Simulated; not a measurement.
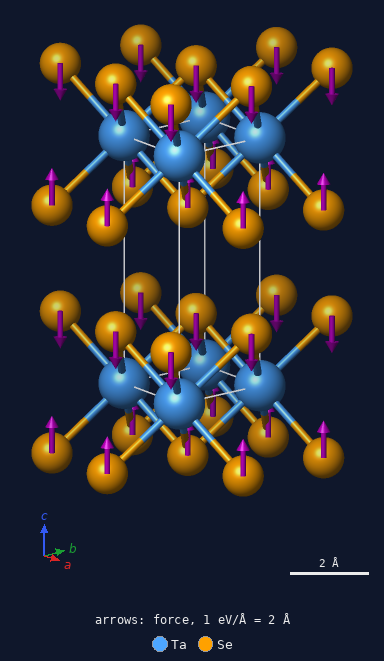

Starting geometry of crystalline TaSe2 (set up in P-3m1) with the computed forces as purple arrows. Style: ball-and-stick. Shown: the cell of the calculation, slightly off an axis.

Case: volume × 1.10, shape and atoms relaxed.

Level of theory: DFT PBE+D3(BJ), scalar-relativistic, plane waves, PAW. (plane-wave cutoff 420 eV; k-point mesh 15 × 15 × 8; occupations gaussian; smearing width 0.1 eV; no spin polarisation; cell relaxed at fixed volume; force threshold 0.01 eV/Å; at most 30 steps)

Is this structure relaxed? If not, where do the atoms go?

Answer. It isn't relaxed: the largest force vector, on Se atoms, is 0.49 eV/Å. The atoms end up moving mostly along the starting forces (cosine between the two patterns 1.00). The largest moves relative to the cell, 0.053 Å, are those of Se atoms. Ta stays in place. The drawn cell changes at constant volume: a = b 3.517 → 3.487 Å (−0.9 %), c 6.468 → 6.581 Å (+1.7 %). Some distances before and after: Se–Ta 2.637 → 2.608 Å. The space group stays P-3m1 (No. 164). Over 2 accepted moves (4 points after the start) the energy falls by 7.9 meV per atom. The largest force component goes from 0.49 to 0.0041 eV/Å. Pressure: −5.50 GPa at the start and −2.49 GPa at the end. The line search rejected the trial step at point 1 of the run, counted from 0. At 1 point the geometry stayed and the basis and grid were re-selected for the new cell (energy shift of less than 0.05 meV per atom at most each time).

Cost: the PBE+D3(BJ) fixed-volume relaxation behind this (3 atoms in its input) needed 1.7 min on one thread of Arm Neoverse V1. The command was `dft run input.yaml --threads 1 --pin off --max-ram 2560MiB --backend cpu --events-out ev --progress --plain --runs-dir out`. The host was shared, and the program was a development build.
